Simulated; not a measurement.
```
CELL_PARAMETERS angstrom
5.39141 -2.69570 2.69570
0.00000 2.69570 2.69570
-5.39141 -2.69570 2.69570
ATOMIC_POSITIONS crystal
Si 0.35892 0.50000 0.12500
Si 0.85892 0.00000 0.12500
Si 0.89108 0.50000 0.62500
Si 0.39108 0.00000 0.62500
Si 0.64108 0.50000 0.87500
Si 0.14108 0.00000 0.87500
Si 0.10892 0.50000 0.37500
Si 0.60892 0.00000 0.37500
Ni 0.27272 0.50000 0.75000
Ni 0.77272 0.00000 0.75000
Ni 0.72728 0.50000 0.25000
Ni 0.22728 0.00000 0.25000
```

Space group C2/m; not relaxed (largest force 0.3 eV/Å); computed without spin polarisation.

Method: DFT PBEsol, scalar-relativistic, plane waves, PAW.

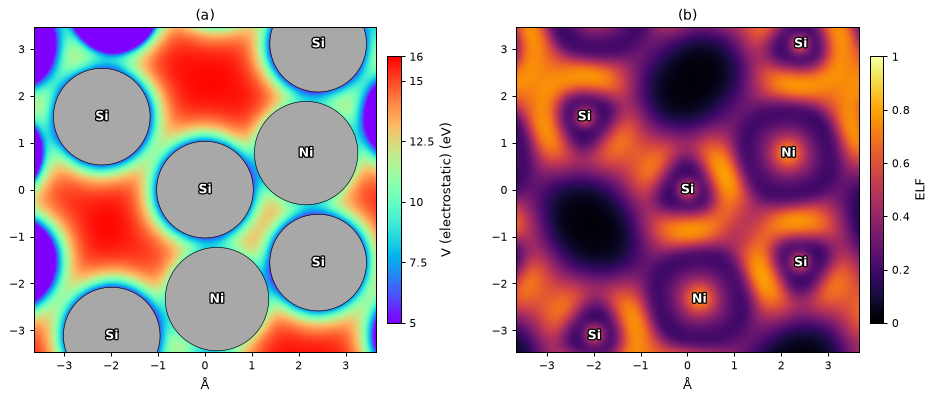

Si₂Ni. (a) electrostatic potential (local pseudopotential plus Hartree) felt by an electron; (b) electron localisation function on the (010) plane of the conventional cell. Grey discs cover the atomic cores in the potential map.

> Interpret the plot.

The plane passes through Si and Ni nuclei.
Si–Ni (2.29 Å): the ELF peaks at about 0.80 in the valence shell of Si, 0.9 Å from its nucleus, and is about 0.55 at the midpoint.
Si–Ni (2.35 Å): the ELF peaks at about 0.75 in the valence shell of Si, 0.9 Å from its nucleus, and is about 0.50 at the midpoint.
The features right at Ni lie inside the PAW spheres, where the map follows smoothed inner orbitals and isn't to be read closely.
Outside the cores the potential energy rises away from the atoms and is highest about 2.3 Å from the nearest atoms; its zero is arbitrary.

The PBEsol single point behind this (6 atoms in its input) took 2.6 min on 2 threads of Arm Neoverse N1, with a peak memory of 1.7 GiB. Command: `dft run input.yaml --threads 2 --pin off --max-ram 5120MiB --backend cpu --events-out ev --progress --plain --runs-dir out`. The host was shared with other jobs. The program was a development build.
